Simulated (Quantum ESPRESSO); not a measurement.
PtTe: band-structure run (part 2 of 2)

Continued. System: PtTe (R-3m, 4 atoms in the cell). Method: Kohn-Sham DFT of a periodic cell, r2SCAN, SG15 PBE 1.2, no spin polarisation (Quantum ESPRESSO 7.5); cutoff 952.4 eV, 4×4×4 k-mesh, fermi-dirac of 0.05 eV. The structure derives from an entry of the Crystallography Open Database.

Geometry of the input (Å; fractional positions):
```
1.9816  1.1441  6.6610
-1.9816  1.1441  6.6610
0.0000  -2.2881  6.6610
Pt 0.1297  0.1297  0.1297
Pt 0.8703  0.8703  0.8703
Te 0.4020  0.4020  0.4020
Te 0.5980  0.5980  0.5980
```

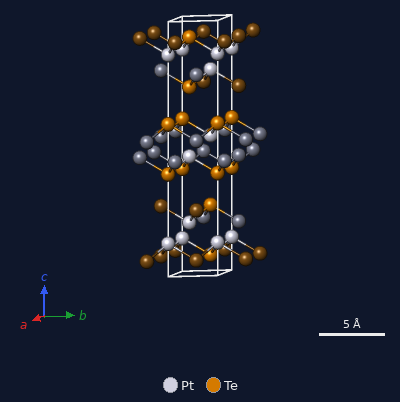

Figure 1. The structure as given in the input (ball-and-stick view of the cell 3 times as large as that of the calculation, set on its symmetry axes, seen slightly off an axis; neighbours outside the cell are drawn fainter). An atom can appear more than once, as a periodic image.

Output, continued:
```
   -86.4065 -86.3892 -39.5661 -39.5570 -39.4609 -39.4122 -39.3155 -39.2499
   -21.9802 -21.9782 -21.9761 -21.9729 -21.9406 -21.9392 -21.9364 -21.9341
   -21.9246 -21.9220   1.6078   2.7718   8.4062   8.9130   9.4724   9.9798
    10.5222  10.7403  11.1547  11.3591  12.6247  12.7683  13.0510  13.3020
    14.4771  15.2707  16.2547  16.8412  18.3845  19.8051  20.9238  22.3370
    23.1313  23.7135  23.9506  25.4101  26.0257

          k =-0.2670-0.1542 0.1059 (  6028 PWs)   bands (ev):

   -86.4065 -86.3892 -39.5661 -39.5570 -39.4609 -39.4122 -39.3155 -39.2499
   -21.9800 -21.9782 -21.9763 -21.9729 -21.9401 -21.9396 -21.9368 -21.9337
   -21.9249 -21.9218   1.6708   2.6626   8.7267   8.9766   9.5194   9.6927
    10.6683  10.7642  11.0837  11.1364  12.3298  12.7706  12.9808  13.1018
    15.1448  15.3642  16.5269  16.8509  18.1014  19.6104  21.0400  22.3089
    22.7860  23.2718  24.7269  25.6535  25.6691

          k =-0.2670 0.7709-0.0530 (  6062 PWs)   bands (ev):

   -86.4017 -86.3939 -39.5793 -39.5426 -39.4988 -39.4027 -39.2842 -39.2586
   -21.9786 -21.9781 -21.9756 -21.9722 -21.9422 -21.9387 -21.9363 -21.9333
   -21.9234 -21.9201   2.4549   2.9095   8.4445   9.1321   9.3736  10.1731
    10.4465  10.6504  11.0840  11.4237  12.3043  12.3904  12.6703  13.0197
    13.4491  13.6025  14.8000  16.6304  18.3723  19.8815  22.0079  22.2474
    23.4590  23.6201  24.3069  26.5160  27.1896

          k =-0.2670 0.4625 0.0000 (  6066 PWs)   bands (ev):

   -86.4017 -86.3939 -39.5793 -39.5426 -39.4988 -39.4027 -39.2843 -39.2586
   -21.9786 -21.9781 -21.9756 -21.9722 -21.9423 -21.9385 -21.9364 -21.9334
   -21.9233 -21.9203   2.3740   3.0148   8.3961   8.9441   9.2615  10.2199
    10.6753  10.7751  11.3062  11.9280  12.1241  12.4132  12.6378  12.9866
    13.1070  13.1461  14.2781  17.2337  18.9724  20.2804  21.9345  22.3418
    22.7326  23.3311  24.1773  25.6899  26.7548

          k = 0.5341-0.3084-0.1059 (  6052 PWs)   bands (ev):

   -86.4017 -86.3939 -39.5738 -39.5538 -39.4909 -39.4056 -39.2825 -39.2596
   -21.9799 -21.9776 -21.9763 -21.9707 -21.9422 -21.9392 -21.9369 -21.9325
   -21.9230 -21.9202   2.4433   2.9571   8.1425   8.4449   9.8865  10.3608
    10.4874  10.8672  11.6930  11.9462  12.0320  12.3352  12.3678  12.9177
    13.0523  13.8864  15.3062  16.5077  17.2580  19.1055  20.3948  24.0965
    24.9914  25.1272  25.2447  25.5144  26.6913

          k = 0.5341-0.6167-0.0530 (  6062 PWs)   bands (ev):

   -86.4017 -86.3939 -39.5793 -39.5426 -39.4988 -39.4027 -39.2842 -39.2586
   -21.9786 -21.9781 -21.9756 -21.9722 -21.9422 -21.9387 -21.9363 -21.9333
   -21.9234 -21.9201   2.4549   2.9095   8.4445   9.1321   9.3736  10.1731
    10.4465  10.6504  11.0840  11.4237  12.3043  12.3904  12.6703  13.0197
    13.4491  13.6025  14.8000  16.6304  18.3723  19.8815  22.0079  22.2474
    23.4590  23.6201  24.3069  26.5160  27.1896

          k = 0.5341 0.3084-0.2118 (  6052 PWs)   bands (ev):

   -86.4017 -86.3939 -39.5738 -39.5538 -39.4909 -39.4056 -39.2825 -39.2597
   -21.9799 -21.9776 -21.9765 -21.9706 -21.9414 -21.9397 -21.9374 -21.9320
   -21.9237 -21.9199   2.6433   2.7252   8.1201   8.8287   9.7493   9.8125
    10.8261  11.1128  11.3409  12.0202  12.1186  12.3763  12.3876  13.1025
    13.2092  13.6793  13.7566  17.6420  19.0232  20.2306  21.0392  21.1915
    21.6738  22.1516  27.3377  27.9448  28.2982

          k = 0.2670 0.1542 0.0530 (  6028 PWs)   bands (ev):

   -86.4065 -86.3892 -39.5661 -39.5570 -39.4609 -39.4122 -39.3155 -39.2499
   -21.9802 -21.9782 -21.9761 -21.9729 -21.9406 -21.9392 -21.9364 -21.9341
   -21.9246 -21.9220   1.6078   2.7718   8.4062   8.9130   9.4724   9.9798
    10.5222  10.7403  11.1547  11.3591  12.6247  12.7683  13.0510  13.3020
    14.4771  15.2707  16.2547  16.8412  18.3845  19.8051  20.9238  22.3370
    23.1313  23.7135  23.9506  25.4101  26.0257

          k = 0.2670-0.1542 0.1059 (  6028 PWs)   bands (ev):

   -86.4065 -86.3892 -39.5661 -39.5570 -39.4609 -39.4122 -39.3155 -39.2499
   -21.9800 -21.9782 -21.9763 -21.9729 -21.9401 -21.9396 -21.9368 -21.9337
   -21.9249 -21.9218   1.6708   2.6626   8.7267   8.9766   9.5194   9.6927
    10.6683  10.7642  11.0837  11.1364  12.3298  12.7706  12.9808  13.1018
    15.1448  15.3642  16.5269  16.8509  18.1014  19.6104  21.0400  22.3089
    22.7860  23.2718  24.7269  25.6536  25.6691

          k = 0.2670 0.7709-0.0530 (  6062 PWs)   bands (ev):

   -86.4017 -86.3939 -39.5793 -39.5426 -39.4988 -39.4027 -39.2842 -39.2586
   -21.9786 -21.9781 -21.9756 -21.9722 -21.9422 -21.9387 -21.9363 -21.9333
   -21.9234 -21.9201   2.4549   2.9095   8.4445   9.1321   9.3736  10.1731
    10.4465  10.6504  11.0840  11.4237  12.3043  12.3904  12.6703  13.0197
    13.4491  13.6025  14.8000  16.6304  18.3723  19.8815  22.0079  22.2474
    23.4590  23.6201  24.3069  26.5160  27.1896

          k = 0.2670 0.4625 0.0000 (  6066 PWs)   bands (ev):

   -86.4017 -86.3939 -39.5793 -39.5426 -39.4988 -39.4027 -39.2843 -39.2586
   -21.9786 -21.9781 -21.9756 -21.9722 -21.9423 -21.9385 -21.9364 -21.9334
   -21.9233 -21.9203   2.3740   3.0148   8.3961   8.9441   9.2615  10.2199
    10.6753  10.7751  11.3062  11.9280  12.1241  12.4132  12.6378  12.9866
    13.1070  13.1461  14.2781  17.2337  18.9724  20.2804  21.9345  22.3418
    22.7326  23.3311  24.1773  25.6899  26.7548

          k = 0.0000 0.3084 0.1059 (  6028 PWs)   bands (ev):

   -86.4065 -86.3892 -39.5661 -39.5570 -39.4609 -39.4122 -39.3155 -39.2499
   -21.9800 -21.9782 -21.9763 -21.9729 -21.9401 -21.9396 -21.9368 -21.9337
   -21.9249 -21.9218   1.6708   2.6626   8.7267   8.9766   9.5194   9.6927
    10.6683  10.7642  11.0837  11.1364  12.3298  12.7706  12.9808  13.1018
    15.1448  15.3642  16.5269  16.8509  18.1014  19.6104  21.0400  22.3089
    22.7860  23.2718  24.7269  25.6536  25.6691

          k = 0.0000 0.0000 0.1589 (  5998 PWs)   bands (ev):

   -86.4095 -86.3862 -39.5577 -39.5577 -39.4194 -39.4194 -39.3555 -39.2469
   -21.9801 -21.9801 -21.9751 -21.9751 -21.9393 -21.9393 -21.9356 -21.9356
   -21.9266 -21.9232   1.1758   2.2464   8.5056   9.3137   9.3137   9.9398
     9.9398  10.3111  11.8568  11.8568  12.9231  12.9231  13.1802  14.2340
    15.8695  15.8695  17.5859  17.5859  17.7143  19.9395  21.1973  22.1524
    22.1524  23.9268  23.9268  24.3082  25.1687

          k =-0.0000 0.9251 0.0000 (  6041 PWs)   bands (ev):

   -86.4065 -86.3892 -39.5661 -39.5570 -39.4609 -39.4122 -39.3154 -39.2499
   -21.9803 -21.9782 -21.9761 -21.9729 -21.9409 -21.9395 -21.9360 -21.9339
   -21.9250 -21.9215   1.8084   2.4732   8.5448   8.9926   9.4210  10.1111
    10.2898  10.7615  11.2955  11.7681  12.4413  12.7365  13.0883  13.9180
    14.0500  14.7888  15.1380  17.5162  18.1099  20.2970  21.0671  22.2887
    23.0398  23.6091  24.1632  25.2633  26.4663

          k =-0.0000 0.6167 0.0530 (  6044 PWs)   bands (ev):

   -86.4017 -86.3939 -39.5738 -39.5538 -39.4909 -39.4056 -39.2825 -39.2596
   -21.9799 -21.9776 -21.9764 -21.9707 -21.9418 -21.9395 -21.9371 -21.9322
   -21.9234 -21.9200   2.5086   2.8758   8.0907   8.6795   9.8073  10.0626
    10.6592  10.9374  11.5661  12.0275  12.0347  12.3707  12.4436  12.9477
    13.1453  13.5245  14.7339  17.0643  17.8796  19.7792  20.4451  22.5890
    23.0261  23.6534  25.9070  26.6989  27.7297

          k = 0.8011-0.1542-0.0530 (  6062 PWs)   bands (ev):

   -86.4017 -86.3939 -39.5793 -39.5426 -39.4988 -39.4027 -39.2842 -39.2586
   -21.9786 -21.9781 -21.9756 -21.9722 -21.9422 -21.9387 -21.9363 -21.9333
   -21.9234 -21.9201   2.4549   2.9095   8.4445   9.1321   9.3736  10.1731
    10.4465  10.6504  11.0840  11.4237  12.3043  12.3904  12.6703  13.0197
    13.4491  13.6025  14.8000  16.6304  18.3723  19.8815  22.0079  22.2474
    23.4590  23.6201  24.3069  26.5160  27.1896

          k = 0.8011-0.4625 0.0000 (  6041 PWs)   bands (ev):

   -86.4065 -86.3892 -39.5661 -39.5570 -39.4609 -39.4122 -39.3154 -39.2499
   -21.9803 -21.9782 -21.9761 -21.9729 -21.9409 -21.9395 -21.9360 -21.9339
   -21.9250 -21.9215   1.8084   2.4732   8.5448   8.9926   9.4210  10.1111
    10.2898  10.7615  11.2955  11.7681  12.4413  12.7365  13.0883  13.9180
    14.0500  14.7888  15.1380  17.5162  18.1099  20.2970  21.0671  22.2887
    23.0398  23.6091  24.1632  25.2633  26.4663

          k = 0.8011 0.4625-0.1589 (  6031 PWs)   bands (ev):

   -86.4065 -86.3892 -39.5661 -39.5570 -39.4609 -39.4122 -39.3154 -39.2499
   -21.9802 -21.9783 -21.9762 -21.9729 -21.9405 -21.9398 -21.9363 -21.9335
   -21.9253 -21.9214   1.9610   2.2779   8.7109   9.4259   9.4623   9.5591
    10.5017  10.7070  11.2602  11.5173  12.1925  12.7403  13.0745  13.2889
    14.8657  14.8872  15.6654  17.5635  17.6406  20.1593  21.6379  22.0125
    22.7731  23.3887  23.7407  25.5286  26.4192

          k = 0.8011 0.1542-0.1059 (  6066 PWs)   bands (ev):

   -86.4017 -86.3939 -39.5793 -39.5426 -39.4988 -39.4027 -39.2842 -39.2586
   -21.9785 -21.9781 -21.9757 -21.9723 -21.9422 -21.9389 -21.9361 -21.9332
   -21.9237 -21.9199   2.6286   2.7122   8.4794   9.3817   9.6147  10.0512
    10.1990  10.5185  10.8741  11.0498  12.3189  12.3734  12.7999  13.0237
    13.9301  13.9529  15.4999  15.9781  17.7324  19.0087  22.6763  23.1015
    23.5080  23.5284  24.7323  25.4801  26.8903

          k = 0.5341 0.0000 0.0000 (  6066 PWs)   bands (ev):

   -86.4017 -86.3939 -39.5793 -39.5426 -39.4988 -39.4027 -39.2843 -39.2586
   -21.9786 -21.9781 -21.9756 -21.9722 -21.9423 -21.9385 -21.9364 -21.9334
   -21.9233 -21.9203   2.3740   3.0148   8.3961   8.9441   9.2615  10.2199
    10.6753  10.7751  11.3062  11.9280  12.1241  12.4132  12.6378  12.9866
    13.1070  13.1461  14.2781  17.2337  18.9724  20.2804  21.9345  22.3418
    22.7326  23.3311  24.1773  25.6899  26.7548

          k = 0.5341-0.3084 0.0530 (  6044 PWs)   bands (ev):

   -86.4017 -86.3939 -39.5738 -39.5538 -39.4909 -39.4056 -39.2825 -39.2596
   -21.9799 -21.9776 -21.9764 -21.9707 -21.9418 -21.9395 -21.9371 -21.9322
   -21.9234 -21.9200   2.5086   2.8758   8.0907   8.6795   9.8073  10.0626
    10.6592  10.9374  11.5661  12.0275  12.0347  12.3707  12.4436  12.9477
    13.1453  13.5245  14.7339  17.0643  17.8796  19.7792  20.4451  22.5890
    23.0261  23.6534  25.9070  26.6989  27.7297

          k = 0.5341 0.6167-0.1059 (  6066 PWs)   bands (ev):

   -86.4017 -86.3939 -39.5793 -39.5426 -39.4988 -39.4027 -39.2842 -39.2586
   -21.9785 -21.9781 -21.9757 -21.9723 -21.9422 -21.9389 -21.9361 -21.9332
   -21.9237 -21.9199   2.6286   2.7122   8.4794   9.3817   9.6147  10.0512
    10.1990  10.5185  10.8741  11.0498  12.3189  12.3734  12.7999  13.0237
    13.9301  13.9529  15.4999  15.9781  17.7324  19.0087  22.6763  23.1015
    23.5080  23.5284  24.7323  25.4801  26.8903

          k = 0.5341 0.3084-0.0530 (  6044 PWs)   bands (ev):

   -86.4017 -86.3939 -39.5738 -39.5538 -39.4909 -39.4056 -39.2825 -39.2596
   -21.9799 -21.9776 -21.9764 -21.9707 -21.9418 -21.9395 -21.9371 -21.9322
   -21.9234 -21.9200   2.5086   2.8758   8.0907   8.6795   9.8073  10.0626
    10.6592  10.9374  11.5661  12.0275  12.0347  12.3707  12.4436  12.9477
    13.1453  13.5245  14.7339  17.0643  17.8796  19.7792  20.4451  22.5890
    23.0261  23.6534  25.9070  26.6989  27.7297

          k =-0.5341-0.3084-0.1059 (  6052 PWs)   bands (ev):

   -86.4017 -86.3939 -39.5738 -39.5538 -39.4909 -39.4056 -39.2825 -39.2596
   -21.9799 -21.9776 -21.9763 -21.9707 -21.9422 -21.9392 -21.9369 -21.9325
   -21.9230 -21.9202   2.4433   2.9571   8.1425   8.4449   9.8865  10.3608
    10.4874  10.8672  11.6930  11.9462  12.0320  12.3352  12.3678  12.9177
    13.0523  13.8864  15.3062  16.5077  17.2580  19.1055  20.3948  24.0965
    24.9914  25.1272  25.2447  25.5144  26.6910

          k =-0.5341-0.6167-0.0530 (  6062 PWs)   bands (ev):

   -86.4017 -86.3939 -39.5793 -39.5426 -39.4988 -39.4027 -39.2842 -39.2586
   -21.9786 -21.9781 -21.9756 -21.9722 -21.9422 -21.9387 -21.9363 -21.9333
   -21.9234 -21.9201   2.4549   2.9095   8.4445   9.1321   9.3736  10.1731
    10.4465  10.6504  11.0840  11.4237  12.3043  12.3904  12.6703  13.0197
    13.4491  13.6025  14.8000  16.6304  18.3723  19.8815  22.0079  22.2474
    23.4590  23.6201  24.3069  26.5160  27.1898

          k =-0.5341 0.3084-0.2118 (  6052 PWs)   bands (ev):

   -86.4017 -86.3939 -39.5738 -39.5538 -39.4909 -39.4056 -39.2825 -39.2597
   -21.9799 -21.9776 -21.9765 -21.9706 -21.9414 -21.9397 -21.9374 -21.9320
   -21.9237 -21.9199   2.6433   2.7252   8.1201   8.8287   9.7493   9.8125
    10.8261  11.1128  11.3409  12.0202  12.1186  12.3763  12.3876  13.1025
    13.2092  13.6793  13.7566  17.6420  19.0232  20.2306  21.0392  21.1915
    21.6738  22.1516  27.3377  27.9448  28.2983

          k =-0.8011-0.1542-0.0530 (  6062 PWs)   bands (ev):

   -86.4017 -86.3939 -39.5793 -39.5426 -39.4988 -39.4027 -39.2842 -39.2586
   -21.9786 -21.9781 -21.9756 -21.9722 -21.9422 -21.9387 -21.9363 -21.9333
   -21.9234 -21.9201   2.4549   2.9095   8.4445   9.1321   9.3736  10.1731
    10.4465  10.6504  11.0840  11.4237  12.3043  12.3904  12.6703  13.0197
    13.4491  13.6025  14.8000  16.6304  18.3723  19.8815  22.0079  22.2474
    23.4590  23.6201  24.3069  26.5160  27.1896

          k =-0.8011-0.4625 0.0000 (  6041 PWs)   bands (ev):

   -86.4065 -86.3892 -39.5661 -39.5570 -39.4609 -39.4122 -39.3154 -39.2499
   -21.9803 -21.9782 -21.9761 -21.9729 -21.9409 -21.9395 -21.9360 -21.9339
   -21.9250 -21.9215   1.8084   2.4732   8.5448   8.9926   9.4210  10.1111
    10.2898  10.7615  11.2955  11.7681  12.4413  12.7365  13.0883  13.9180
    14.0500  14.7888  15.1380  17.5162  18.1099  20.2970  21.0671  22.2887
    23.0398  23.6091  24.1632  25.2633  26.4663

          k =-0.8011 0.4625-0.1589 (  6031 PWs)   bands (ev):

   -86.4065 -86.3892 -39.5661 -39.5570 -39.4609 -39.4122 -39.3154 -39.2499
   -21.9802 -21.9783 -21.9762 -21.9729 -21.9405 -21.9398 -21.9363 -21.9335
   -21.9253 -21.9214   1.9610   2.2779   8.7109   9.4259   9.4623   9.5591
    10.5017  10.7070  11.2602  11.5173  12.1925  12.7403  13.0745  13.2889
    14.8657  14.8872  15.6654  17.5635  17.6406  20.1593  21.6379  22.0125
    22.7731  23.3887  23.7407  25.5286  26.4192

          k =-0.8011 0.1542-0.1059 (  6066 PWs)   bands (ev):

   -86.4017 -86.3939 -39.5793 -39.5426 -39.4988 -39.4027 -39.2842 -39.2586
   -21.9785 -21.9781 -21.9757 -21.9723 -21.9422 -21.9389 -21.9361 -21.9332
   -21.9237 -21.9199   2.6286   2.7122   8.4794   9.3817   9.6147  10.0512
    10.1990  10.5185  10.8741  11.0498  12.3189  12.3734  12.7999  13.0237
    13.9301  13.9529  15.4999  15.9781  17.7324  19.0087  22.6763  23.1015
    23.5080  23.5284  24.7323  25.4801  26.8903

          k = 0.0000-0.6167-0.2118 (  6052 PWs)   bands (ev):

   -86.4017 -86.3939 -39.5738 -39.5538 -39.4909 -39.4056 -39.2825 -39.2597
   -21.9799 -21.9776 -21.9765 -21.9706 -21.9414 -21.9397 -21.9374 -21.9320
   -21.9237 -21.9199   2.6433   2.7252   8.1201   8.8287   9.7493   9.8125
    10.8261  11.1128  11.3409  12.0202  12.1186  12.3763  12.3876  13.1025
    13.2092  13.6793  13.7566  17.6420  19.0232  20.2306  21.0392  21.1915
    21.6738  22.1516  27.3377  27.9448  28.2983

          k = 0.0000-0.9251-0.1589 (  6031 PWs)   bands (ev):

   -86.4065 -86.3892 -39.5661 -39.5570 -39.4609 -39.4122 -39.3154 -39.2499
   -21.9802 -21.9783 -21.9762 -21.9728 -21.9405 -21.9398 -21.9363 -21.9335
   -21.9253 -21.9214   1.9610   2.2779   8.7109   9.4259   9.4623   9.5591
    10.5017  10.7070  11.2602  11.5173  12.1925  12.7403  13.0745  13.2889
    14.8657  14.8872  15.6654  17.5635  17.6406  20.1593  21.6379  22.0125
    22.7731  23.3887  23.7407  25.5286  26.4192

          k =-0.0000 0.0000-0.3178 (  6028 PWs)   bands (ev):

   -86.4095 -86.3862 -39.5577 -39.5577 -39.4194 -39.4194 -39.3555 -39.2469
   -21.9801 -21.9801 -21.9751 -21.9751 -21.9396 -21.9396 -21.9353 -21.9353
   -21.9270 -21.9228   1.5950   1.6995   9.3227   9.3308   9.3308   9.9060
     9.9060   9.9504  11.8617  11.8617  12.9293  12.9293  13.2158  13.3112
    16.2170  16.2170  17.0899  17.0899  18.5731  19.9175  20.4074  22.3556
    22.3556  24.0412  24.0412  25.0701  25.9510

     the Fermi energy is    15.0158 ev

!    total energy              =    -833.18479910 Ry
     estimated scf accuracy    <          4.9E-10 Ry
     smearing contrib. (-TS)   =      -0.00086692 Ry
     internal energy E=F+TS    =    -833.18393219 Ry

     The total energy is F=E-TS. E is the sum of the following terms:
     one-electron contribution =    -395.67315202 Ry
     hartree contribution      =     220.22203296 Ry
     xc contribution           =     -82.02449386 Ry
     ewald contribution        =    -575.70831926 Ry

     convergence has been achieved in  14 iterations

     Forces acting on atoms (cartesian axes, Ry/au):

     atom    1 type  1   force =     0.00000024   -0.00000016    0.01379137
     atom    2 type  1   force =    -0.00000012   -0.00000013   -0.01380070
     atom    3 type  2   force =    -0.00000014    0.00000011   -0.02016555
     atom    4 type  2   force =     0.00000002    0.00000018    0.02017487

     Total force =     0.034559     Total SCF correction =     0.000072

     Computing stress (Cartesian axis) and pressure

          total   stress  (Ry/bohr**3)                   (kbar)     P=       25.92
   0.00015530   0.00000000  -0.00000000           22.84        0.00       -0.00
   0.00000000   0.00015530   0.00000000            0.00       22.84        0.00
  -0.00000000   0.00000000   0.00021794           -0.00        0.00       32.06

=------------------------------------------------------------------------------=
   JOB DONE.
=------------------------------------------------------------------------------=
```

Summary:

```tsv
quantity	value
outcome	converged
space group (tolerance 0.01 Å)	R-3m (166)
electrons treated	68
free energy	−11336.0567 eV
Fermi energy	15.016 eV
gap on the k-point mesh	none (metallic)
pressure	2.59 GPa
largest force (length of the vector)	0.519 eV/Å
hardware	4 threads of AMD EPYC (Zen 3), 16 GiB of memory available, shared host
wall time	10 min (CPU time 41 min)
peak memory	0.64 GiB
```

Notes:

Further notes kept with the run: potentials made for another functional; eigenvalues not converged. Points of doubt noted for this run: coarse mesh; potentials made for another functional. Spin–orbit coupling is left out, which matters for Pt.
